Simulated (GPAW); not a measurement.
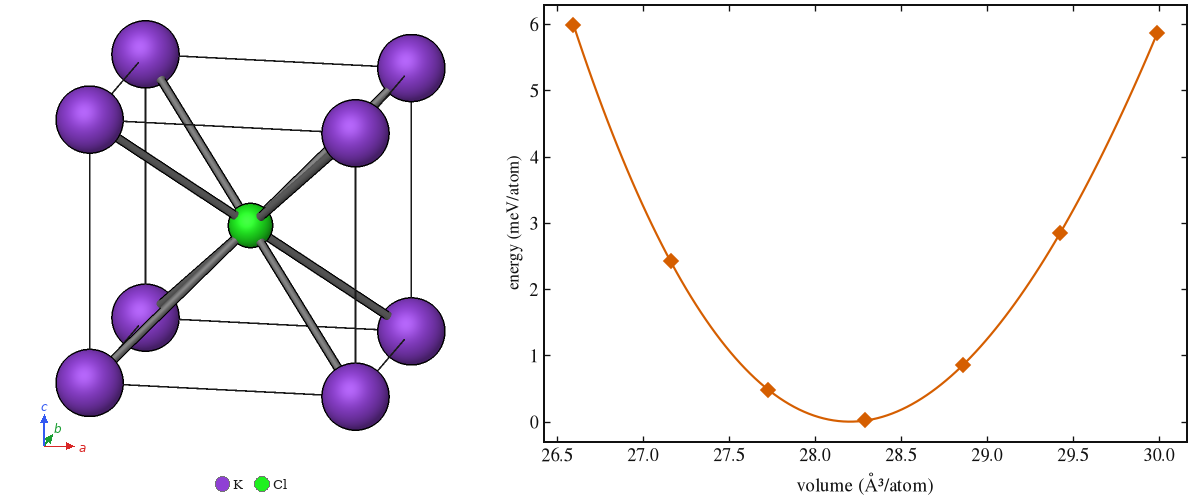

The figure shows the energy against volume for KCl, space group Pm-3m (No. 221). The conventional cell is drawn beside the plot.

Structure:
```cif
data_structure
_symmetry_space_group_name_H-M 'P 1'
_symmetry_Int_Tables_number 1
_cell_length_a 3.8392
_cell_length_b 3.8392
_cell_length_c 3.8392
_cell_angle_alpha 90.000
_cell_angle_beta 90.000
_cell_angle_gamma 90.000
_cell_volume 56.59
loop_
_atom_site_label
_atom_site_type_symbol
_atom_site_fract_x
_atom_site_fract_y
_atom_site_fract_z
_atom_site_occupancy
K1 K 0.00000 0.00000 0.00000 1
Cl1 Cl 0.50000 0.50000 0.50000 1
```

Computed with GPAW 26.7.0: PAW DFT in plane waves, on a grid or in atomic orbitals, no spin polarisation; energies at scaled volumes of the given cell, shape and fractions fixed, counted from the fit's minimum, third-order Birch-Murnaghan fit. Level: PBE.

- k mesh: 7×7×7
- occupations: Fermi–Dirac
- smearing width: 0.05 eV
- potentials: GPAW PAW data sets (gpaw data 1.2.1)
- wave cutoff: 600 eV
- program settings: basis pw

This calculation gives: equilibrium volume 28.20 Å³/atom and bulk modulus 18.7 GPa.

Now K is replaced by Rb on all its sites, which gives RbCl in the same structure. How do these quantities change?

The equilibrium volume rises from 28.20 to 32.12 Å³/atom (+14 %) and the bulk modulus falls from 18.7 to 16.5 GPa (−12 %).

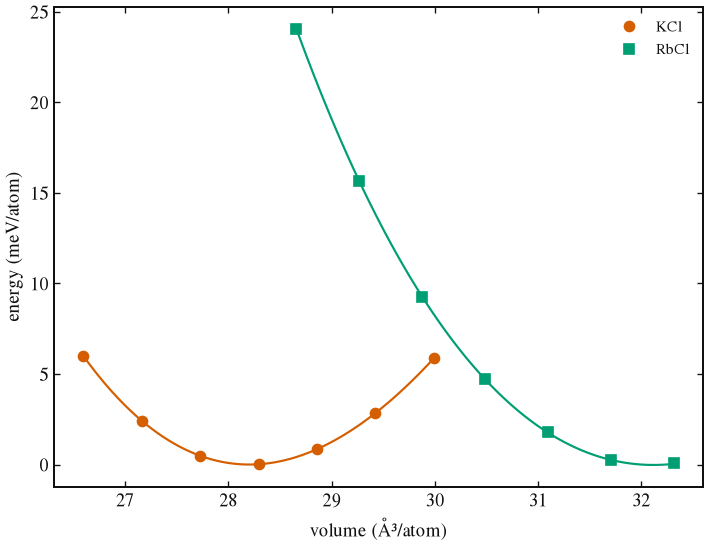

The two results together.

V0 and the bulk modulus come from third-order Birch–Murnaghan fits.

Time and hardware: of two timed runs behind this (PBE equation of state; inputs of 2 atoms), the shorter took 39 s of wall time and the longer 67 s, on one thread of Arm Neoverse V2 or Intel Xeon 6975P-C (Granite Rapids). The hosts were shared, so the times are rough.
